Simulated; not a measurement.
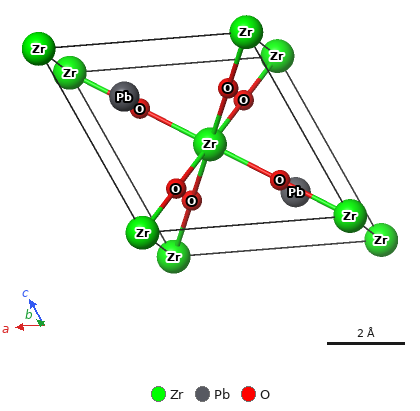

Normal modes of crystalline ZrPbO3, space group Pm-3m (No. 221), at the zone centre of a doubled cell. A ball-and-stick model of the cell of the calculation, seen from a free direction. Only the shorter bonds are drawn.

All numbers below come from DFT r2SCAN, scalar-relativistic, plane waves, PAW. Set-up: plane-wave cutoff 500 eV; k-point mesh 6 × 6 × 6; occupations gaussian; smearing width 0.05 eV; no spin polarisation.

Frequencies are those without the non-analytic (LO–TO) term.

List the modes.

Answer. The calculation's cell holds 10 atoms, so there are 27 modes besides the translations, in 10 levels. Three levels are unstable (imaginary frequency).

```csv
level,degeneracy,frequency (cm⁻¹),origin
1,3,181i,zone boundary
2,3,134i,zone centre
3,3,54i,zone boundary
4,3,105,zone centre
5,3,169,zone centre
6,3,300,zone boundary
7,3,310,zone boundary
8,3,547,zone centre
9,2,592,zone boundary
10,1,841,zone boundary
```

The displacement patterns (one member of each degenerate set), 6 of the levels:

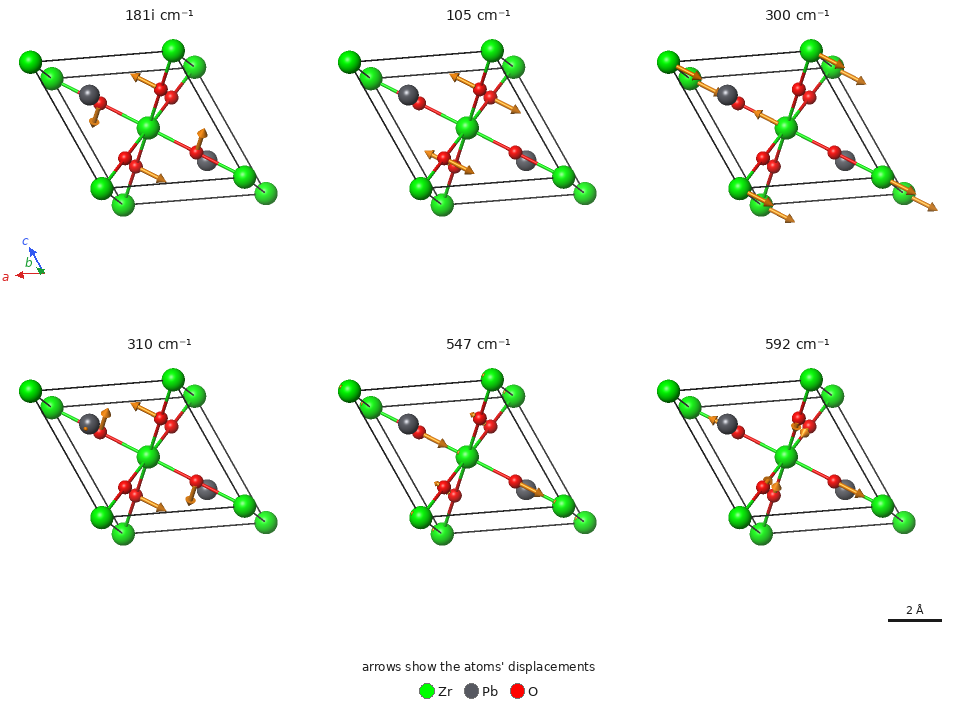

The r2SCAN phonon run behind this took 2.7 min (wall time) on 2 threads of virtual AMD Turin (Zen 5), with a peak memory of 1.9 GiB. The command was `dft run input.yaml --threads 2 --pin off --max-ram 5120MiB --backend cpu --events-out ev --progress --plain --runs-dir out`. The host was shared, so the time is rough. The program was a development build.
